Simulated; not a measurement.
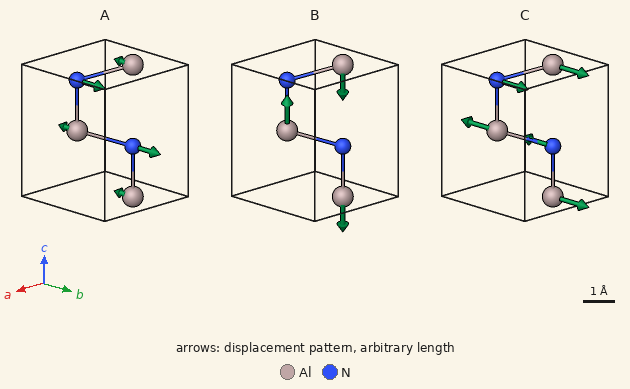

Three optical modes of crystalline AlN at the zone centre, in no order (one member of each degenerate set). Displacements are drawn as green arrows; their common scale and sign are arbitrary. Style: ball-and-stick. Shown: the cell of the calculation, from a free direction.

Method: DFT PBEsol, scalar-relativistic, plane waves, PAW. Settings: plane-wave cutoff 420 eV; k-point mesh 12 × 12 × 6; occupations fixed; no spin polarisation.

Frequencies are those without the non-analytic (LO–TO) term.

Order them from the lowest to the highest frequency (imaginary ones first).

C (235 cm⁻¹), B (542 cm⁻¹), A (662 cm⁻¹). C, E₂: All motion is along b; atoms of one kind move against one another, with no net shift of any sublattice; it mainly bends the Al–N bonds; the kinetic energy is shared as Al 71 %, N 29 %. B, B₁: The N atoms hardly move; all motion is along c; atoms of one kind move against one another, with no net shift of their sublattice; it stretches short Al–N bonds (1.90 Å). A, E₁: The N sublattice moves against the Al sublattice, along b; it stretches short Al–N bonds (1.89 Å); the kinetic energy is shared as N 66 %, Al 34 %.

Cost: the PBEsol phonon run behind this took 8.4 min of wall time on one thread of Arm Neoverse V2, with a peak memory of 1.6 GiB. Command: `dft run input.yaml --threads 1 --pin off --max-ram 4096MiB --backend cpu --events-out ev --progress --plain --runs-dir out`. The host was shared, and the program was a development build.
